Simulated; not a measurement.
```xyz
4
Lattice="0.0000 0.0000 3.2820 -3.2820 3.2820 0.0000 -3.2820 -3.2820 0.0000" Properties=species:S:1:pos:R:3 pbc="T T T"
Ti   -3.4659   -1.4571    0.0000
Ti   -5.1069    0.1839    1.6410
Ti   -3.0981    1.4571    0.0000
Ti   -1.4571   -0.1839    1.6410
```

Space group Cmcm; computed pressure about −6 GPa in this cell; computed without spin polarisation.

Level of theory: DFT PBEsol, scalar-relativistic, plane waves, PAW.

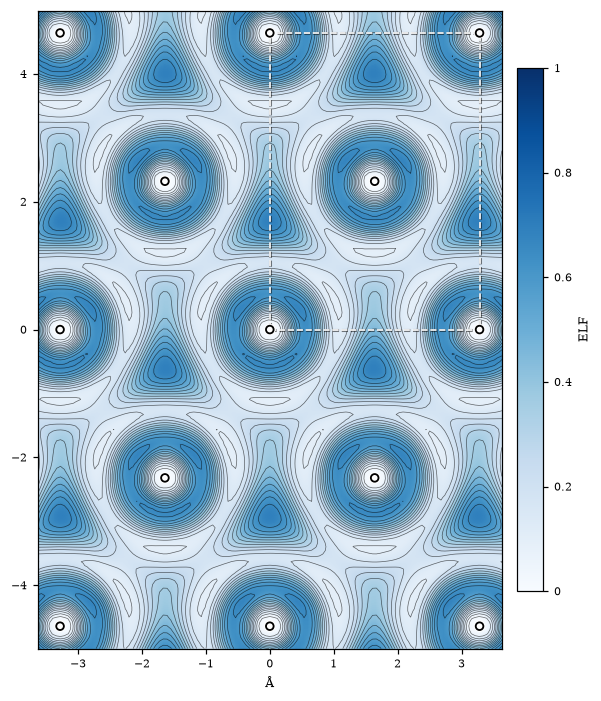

Ti. Electron localisation function on the (001) plane of the conventional cell. Circles mark the nuclei in the plane (Ti).

Core electrons are frozen (PAW), and the valence fields are smoothed inside the atomic spheres.

Q: Interpret the plot.

A:
- Atoms in the plane: Ti.
- Ti–Ti (2.84 Å): the ELF is about 0.20 at the midpoint; no localised pair shows between them.
- The features right at Ti lie inside the PAW spheres, where the map follows smoothed inner orbitals and isn't to be read closely.

The PBEsol single point behind this (2 atoms in its input) needed 7.5 s on 2 threads of Arm Neoverse V2, with a peak memory of 0.53 GiB. Launch command: `dft run input.yaml --threads 2 --pin off --max-ram 5120MiB --backend cpu --events-out ev --progress --plain --runs-dir out`. The host was shared, and the program was a development build.
